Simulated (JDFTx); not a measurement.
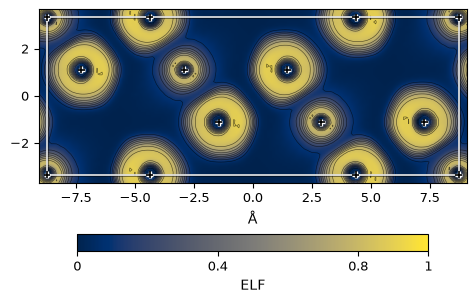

The ELF on a plane through atoms (crosses mark nuclei in the plane).

Theory: Kohn-Sham DFT of a periodic cell, PBEsol, PseudoDojo-SR-PBEsol-0.4.1-standard in JDFTx.

Candidates:
A. InP, a = 4.14 Å, b = 4.14 Å, c = 6.79 Å, α = 90.00°, β = 90.00°, γ = 120.00°. Space group P6₃mc; a cell that goes back to a database of computed crystals (as listed there, or changed since), not necessarily the ambient phase.
B. Ru, a = 2.76 Å, b = 2.76 Å, c = 4.37 Å, α = 90.00°, β = 90.00°, γ = 120.00°. Space group P6₃/mmc; computed pressure about −22 GPa in this cell.
C. CdCl$_{2}$, a = 3.85 Å, b = 3.85 Å, c = 17.46 Å, α = 90.00°, β = 90.00°, γ = 120.00°. Space group R-3m; not relaxed (largest force 0.3 eV/Å).

> Which candidate gave the map?

Candidate C: CdCl$_{2}$ on the (110) plane of the conventional cell, which holds Cd and Cl. Cd–Cl (2.66 Å): the ELF peaks at about 0.85 in the valence shell of Cl, 0.7 Å from its nucleus, and drops to about 0.15 between the two atoms: no localised pair shows between them.

Wall time of the runs: PBEsol equation of state (2 runs, 2 to 4 atoms), 98 s to 2.5 min each; PBEsol single point (3 atoms), 11 min. They ran on one thread of various AMD EPYC and Intel Xeon processors. Each time covers all that its run computed. The hosts were shared, so the times are rough.
